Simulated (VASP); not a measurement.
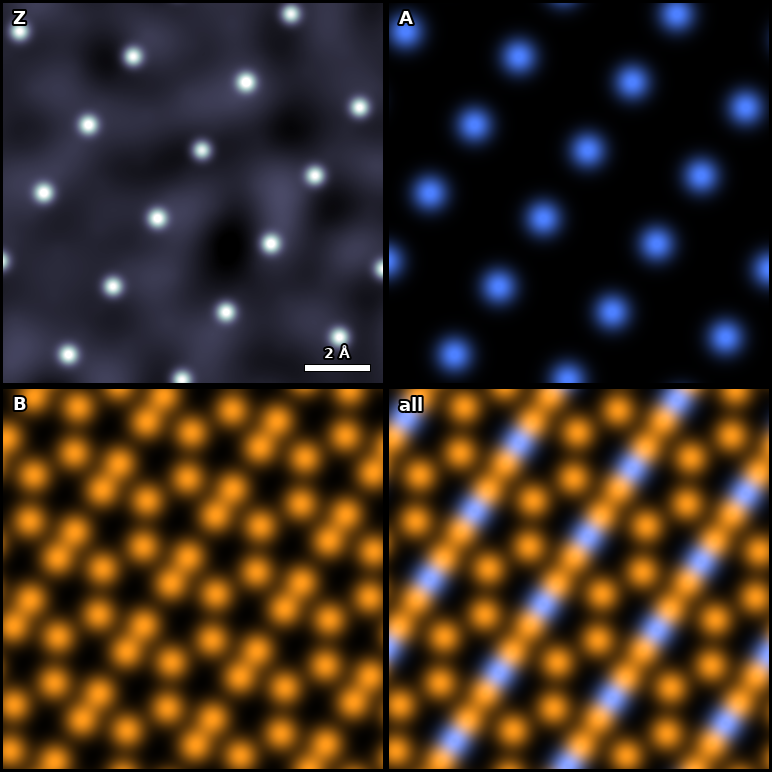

WO₂ (P4_2/mnm, No. 136) along [111]. Panel Z: Simulated incoherent Z contrast: every atom adds Z^1.6 spread by a probe of 0.50 Å full width; channelling and multiple scattering are left out. The probe carries 15 % of its weight in a tail 2.5 times as wide. The speckle of an amorphous layer was added. The other panels are simulated element maps (the number of atoms of one element along the beam, blurred by 0.9 Å; each on its own scale, no channelling); the last overlays them. Atomic positions: an entry of the Crystallography Open Database, as set up for an electronic-structure calculation.

```cif
data_structure
_symmetry_space_group_name_H-M 'P4_2/mnm'
_symmetry_Int_Tables_number 136
_cell_length_a 4.8600
_cell_length_b 4.8600
_cell_length_c 2.7700
_cell_angle_alpha 90.000
_cell_angle_beta 90.000
_cell_angle_gamma 90.000
_cell_volume 65.43
loop_
_atom_site_label
_atom_site_type_symbol
_atom_site_symmetry_multiplicity
_atom_site_Wyckoff_symbol
_atom_site_fract_x
_atom_site_fract_y
_atom_site_fract_z
_atom_site_occupancy
W1 W 2 a 0.50000 0.50000 0.50000 1
O1 O 4 f 0.80000 0.20000 0.50000 1
```

Which element does each lettered map show?

Answer. A: W, B: O. The projected cell (2.57 × 3.67 Å, 110°) holds 5 columns: 4 of O and 1 of W. No column is shared by two of the mapped elements.

Timing: the PBE single point behind this (6 atoms in its input) took 2.9 min of wall time on one MPI rank of AMD EPYC 7R43 (Zen 3). The command was `mpirun -np 1 vasp_std > vasp.out`. The host was shared with other jobs.
